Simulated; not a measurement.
# NbN: one change and its effect

System: NbN (P6₃/mmc, 4 atoms in the cell).
Method of run A: DFT PBEsol, scalar-relativistic, plane waves, PAW, PAW set soft_1, no spin polarisation.

The structure derives from an entry of the Crystallography Open Database. Text and figures count atoms from 1; the logs count them from 0 in places.

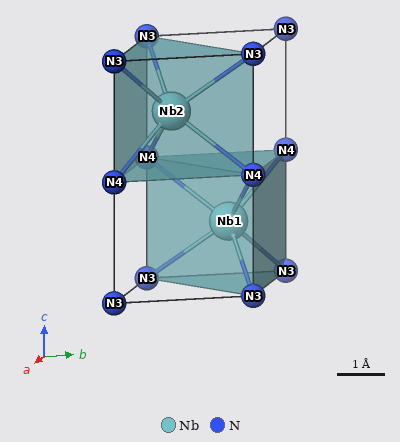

**Figure 1.** The structure (polyhedral view of the cell of the calculation, seen slightly off an axis; polyhedra are completed across the faces of the cell; atoms are numbered from 1 in the order of the input). An atom can appear more than once, as a periodic image.

Input, run A:
```yaml
crystal:
  lattice:
    - [3.0962, 0.0, 0.0]
    - [-1.5481, 2.6813878552, 0.0]
    - [0.0, 0.0, 5.2334]
  atoms:
    - { symbol: Nb, position: [0.3333333333, 0.6666666667, 0.25] }
    - { symbol: Nb, position: [0.6666666667, 0.3333333333, 0.75] }
    - { symbol: "N", position: [0.0, 0.0, 0.0] }
    - { symbol: "N", position: [0.0, 0.0, 0.5] }
basis:
  ecutwfc: 520.0
kpoints:
  mp_grid: { grid: [15, 15, 8] }
hamiltonian:
  xc: pbesol
  pseudopotentials: { kind: paw, paw: { folder: soft_1 } }
scf:
  occupations: { method: gaussian, width: 0.15 }
output:
  forces: true
  stress: true
  eigenvalues: true
```

Command:
```bash
dft run input.yaml --threads 2 --pin off --max-ram 4096MiB --backend cpu --events-out ev --progress --plain --runs-dir out
```

Hardware: 2 threads of Arm Neoverse N1, 98 GiB of memory available, shared host.

Output, shortened to warnings, some set-up lines, iterations and results (run A):
```
Warning: [file] the record states the generating functional pbe (its physics header spells it `PBE`), which answers neither for hamiltonian.xc's functional nor for the pbesol family's — results may be inconsistent (PPs are generated against a specific XC)
Warning: [file] the record states the generating functional pbe (its physics header spells it `PBE`), which answers neither for hamiltonian.xc's functional nor for the pbesol family's — results may be inconsistent (PPs are generated against a specific XC)
Basis set: ecut = 520 eV, 1135 PW (Γ), exchange–correlation on 48×48×80 points (8 copies of the dense FFT grid, shifted against one another)
Symmetry: 24 space group operations
k-points: 135 of 1800
Initial density: superposition of atomic densities (chi_scale 0.1, normalization cell, long waves kept (reshape's long-wave potential 0.00 eV rms))
[...]
SCF iter   1: F=—  HF=-9754.158298 eV  |F-HF|=—  |Δ(HF+E_count)|=         —  Δρ=9.69e-2  dr2=5.44e0  ethr=3.10e-3  ⟨swp⟩=5.1  Hψ=26965  notcnv=0
SCF iter   2: F=—  HF=-9752.917953 eV  |F-HF|=—  |Δ(HF+E_count)|=    1.24e0  Δρ=4.22e-2  dr2=5.04e-1  ethr=3.10e-3  ⟨swp⟩=2.0  Hψ=6731  notcnv=0  defer=278
SCF iter   3: F=—  HF=-9752.790861 eV  |F-HF|=—  |Δ(HF+E_count)|=   1.27e-1  Δρ=2.03e-2  dr2=1.03e-1  ethr=1.40e-3  ⟨swp⟩=2.5  Hψ=5052  notcnv=0  defer=288
SCF iter   4: F=—  HF=-9752.765093 eV  |F-HF|=—  |Δ(HF+E_count)|=   2.58e-2  Δρ=1.71e-3  dr2=5.82e-4  ethr=2.86e-4  ⟨swp⟩=2.2  Hψ=5322  notcnv=0  defer=288
SCF iter   5: F=—  HF=-9752.765316 eV  |F-HF|=—  |Δ(HF+E_count)|=   2.22e-4  Δρ=3.09e-4  dr2=2.26e-5  ethr=1.62e-6  ⟨swp⟩=2.3  Hψ=4941  notcnv=0  defer=288
SCF iter   6: F=—  HF=-9752.765332 eV  |F-HF|=—  |Δ(HF+E_count)|=   1.68e-5  Δρ=5.91e-5  dr2=1.36e-6  ethr=6.29e-8  ⟨swp⟩=2.6  Hψ=4852  notcnv=0  defer=288
SCF iter   7: F=—  HF=-9752.765332 eV  |F-HF|=—  |Δ(HF+E_count)|=   2.97e-7  Δρ=1.48e-5  dr2=1.00e-7  ethr=2.78e-10  ⟨swp⟩=10.3  Hψ=15460  notcnv=0
SCF iter   8: F=-9752.765332 eV  HF=-9752.765332 eV  |F-HF|=1.30e-9  |Δ(HF+E_count)|=   1.95e-8  Δρ=2.11e-6  dr2=2.12e-9  ethr=2.78e-10  ⟨swp⟩=4.0  Hψ=9807  notcnv=0
SCF 1 converged in 8 iterations: F = -9752.765332 eV  dr2 = 2.12e-9
SCF converged after 8 iterations
Free energy (F): -9752.765332 eV
Harris-Foulkes:  -9752.765332 eV  (|F-HF|=1.30e-9)
Internal energy: -9752.752164 eV  (E = F + TS)
E sigma→0 (E₀):  -9752.758748 eV
Entropy (-TS):   -0.013168 eV (-3.292 meV/atom)
Fermi energy:    19.784390 eV
--- Per-component energies (eV) ---
  E_band       = -41.212363
  E_kinetic    = 1003.611967
  E_local      = -1366.564135  (includes V_loc(G=0)·N_el)
  E_nonlocal   = 259.747698
  E_hartree    = 445.040107
  E_xc         = -448.725608
  E_vxc        = -552.462813  (∫ρ·V_xc dr)
  E_paw        = -6297.561875  (= ΣΔE_a)
  E_vpaw       = -275.625452  (= ΣTr[D̂ρ^β])
  E_aug_tail   = -0.000033  (compensation charges beyond the density's cutoff)
  E_ewald      = -3348.733901
  E_core_change = 0.433617  (= ΣΔE_core)
  E_smearing   = -0.013168  (= −TS)
  E_closure    = 0.000000  (closes the sum)
  Σ components = -9752.765332   (vs F -9752.765332, Δ=0.00e0)
--- Forces (eV/Å), atoms counted from 1 ---
  atom   1  Nb    -0.00000000     0.00000000     0.00000000
  atom   2  Nb     0.00000000    -0.00000000     0.00000000
  atom   3  N      0.00000000     0.00000000     0.00000000
  atom   4  N      0.00000000     0.00000000    -0.00000000
  max |Σ_I F_I| component: 6.57e-31 eV/Å
--- Stress (GPa, compression-positive) ---
      -24.360235      -0.000000       0.000000
        0.000000     -24.360235       0.000000
        0.000000       0.000000      14.381554
  P = ⅓ Tr σ = -11.4463 GPa (-114.463 kbar)
```

Run B used a changed input.

The two runs side by side:

```csv
quantity,run A,run B
outcome,converged,converged
free energy per atom (eV),−2438.1913,−2438.1010
"energy per atom, smearing taken to zero (eV)",−2438.1897,−2438.0997
gap on the mesh (eV),0.00,0.00
pressure (GPa),−11.45,−35.15
volume per atom (Å³),10.86,12.01
largest force (eV/Å),0.000,0.000
SCF iterations,8,8
irreducible k-points,135,135
plane waves at Γ,1135,1305
wall time (shared host),11 s,8.6 s
```

What was changed in the input?

The change (lines with − go, lines with + come):
```diff
-    - [0.0, 0.0, 5.2334]
+    - [0.0, 0.0, 5.7843]
```

With the same functional and potentials, run B lies 90.3 meV per atom higher. The pressure goes from −11.45 to −35.15 GPa. The volume per atom goes from 10.86 to 12.01 Å³. The number of SCF iterations is the same. The plane waves at Γ go from 1135 to 1305.

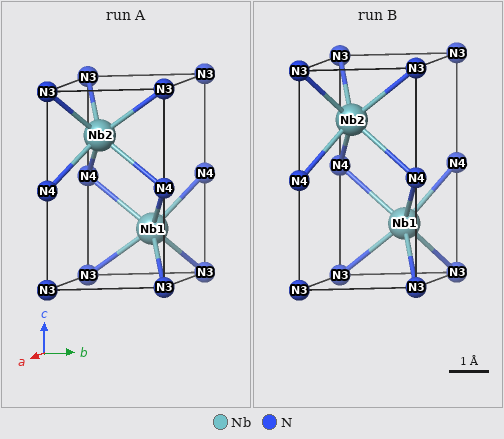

**Figure 2.** The two input geometries at one scale (ball-and-stick view of the cell of the calculation, seen slightly off an axis). No atom moves by more than 0.005 Å relative to the cell. The drawn cell changes as follows: a = b stay at 3.096 Å, c 5.233 → 5.784 Å (+10.5 %); the volume changes by +10.5 %. Among the contacts that change: Nb1–N3 2.215 → 2.299 Å.

Output, shortened to warnings, some set-up lines, iterations and results (run B):
```
Warning: [file] the record states the generating functional pbe (its physics header spells it `PBE`), which answers neither for hamiltonian.xc's functional nor for the pbesol family's — results may be inconsistent (PPs are generated against a specific XC)
Warning: [file] the record states the generating functional pbe (its physics header spells it `PBE`), which answers neither for hamiltonian.xc's functional nor for the pbesol family's — results may be inconsistent (PPs are generated against a specific XC)
Basis set: ecut = 520 eV, 1305 PW (Γ), exchange–correlation on 48×48×90 points (8 copies of the dense FFT grid, shifted against one another)
Symmetry: 24 space group operations
k-points: 135 of 1800
Initial density: superposition of atomic densities (chi_scale 0.1, normalization cell, long waves kept (reshape's long-wave potential 0.00 eV rms))
[...]
SCF iter   1: F=—  HF=-9753.707832 eV  |F-HF|=—  |Δ(HF+E_count)|=         —  Δρ=8.83e-2  dr2=5.12e0  ethr=3.10e-3  ⟨swp⟩=4.9  Hψ=12234  notcnv=0
SCF iter   2: F=—  HF=-9752.596495 eV  |F-HF|=—  |Δ(HF+E_count)|=    1.11e0  Δρ=4.34e-2  dr2=6.17e-1  ethr=3.10e-3  ⟨swp⟩=2.4  Hψ=6117  notcnv=0
SCF iter   3: F=—  HF=-9752.435708 eV  |F-HF|=—  |Δ(HF+E_count)|=   1.61e-1  Δρ=1.94e-2  dr2=1.30e-1  ethr=1.71e-3  ⟨swp⟩=2.6  Hψ=4628  notcnv=0
SCF iter   4: F=—  HF=-9752.404030 eV  |F-HF|=—  |Δ(HF+E_count)|=   3.17e-2  Δρ=2.35e-3  dr2=1.66e-3  ethr=3.62e-4  ⟨swp⟩=2.1  Hψ=4730  notcnv=0
SCF iter   5: F=—  HF=-9752.404189 eV  |F-HF|=—  |Δ(HF+E_count)|=   1.59e-4  Δρ=5.20e-4  dr2=1.37e-4  ethr=4.60e-6  ⟨swp⟩=2.0  Hψ=5099  notcnv=0
SCF iter   6: F=—  HF=-9752.404169 eV  |F-HF|=—  |Δ(HF+E_count)|=   2.06e-5  Δρ=1.43e-4  dr2=1.54e-5  ethr=3.81e-7  ⟨swp⟩=2.7  Hψ=5238  notcnv=0
SCF iter   7: F=—  HF=-9752.404168 eV  |F-HF|=—  |Δ(HF+E_count)|=   9.11e-7  Δρ=2.22e-5  dr2=3.51e-7  ethr=4.28e-8  ⟨swp⟩=2.0  Hψ=3983  notcnv=0
SCF iter   8: F=-9752.404168 eV  HF=-9752.404168 eV  |F-HF|=7.88e-10  |Δ(HF+E_count)|=   8.98e-8  Δρ=2.71e-6  dr2=3.48e-9  ethr=2.78e-10  ⟨swp⟩=5.2  Hψ=11445  notcnv=0
SCF 1 converged in 8 iterations: F = -9752.404168 eV  dr2 = 3.48e-9
SCF converged after 8 iterations
Free energy (F): -9752.404168 eV
Harris-Foulkes:  -9752.404168 eV  (|F-HF|=7.88e-10)
Internal energy: -9752.393049 eV  (E = F + TS)
E sigma→0 (E₀):  -9752.398608 eV
Entropy (-TS):   -0.011119 eV (-2.780 meV/atom)
Fermi energy:    17.378599 eV
--- Per-component energies (eV) ---
  E_band       = -112.744136
  E_kinetic    = 988.012548
  E_local      = -1498.236039  (includes V_loc(G=0)·N_el)
  E_nonlocal   = 259.009396
  E_hartree    = 479.128720
  E_xc         = -443.912182
  E_vxc        = -546.077986  (∫ρ·V_xc dr)
  E_paw        = -6296.127083  (= ΣΔE_a)
  E_vpaw       = -273.708708  (= ΣTr[D̂ρ^β])
  E_aug_tail   = -0.000020  (compensation charges beyond the density's cutoff)
  E_ewald      = -3240.702004
  E_core_change = 0.433617  (= ΣΔE_core)
  E_smearing   = -0.011119  (= −TS)
  E_closure    = -0.000000  (closes the sum)
  Σ components = -9752.404168   (vs F -9752.404168, Δ=0.00e0)
--- Forces (eV/Å), atoms counted from 1 ---
  atom   1  Nb    -0.00000000     0.00000000     0.00000000
  atom   2  Nb    -0.00000000    -0.00000000     0.00000000
  atom   3  N     -0.00000000    -0.00000000     0.00000000
  atom   4  N     -0.00000000    -0.00000000     0.00000000
  max |Σ_I F_I| component: 1.39e-17 eV/Å
--- Stress (GPa, compression-positive) ---
      -34.701123       0.000000       0.000000
       -0.000000     -34.701123       0.000000
        0.000000       0.000000     -36.039517
  P = ⅓ Tr σ = -35.1473 GPa (-351.473 kbar)
```

For both runs: Warnings: the PAW datasets were made with another functional. For run B: The cell is under a tension of 35 GPa at this level, so it is not at its volume of zero pressure.
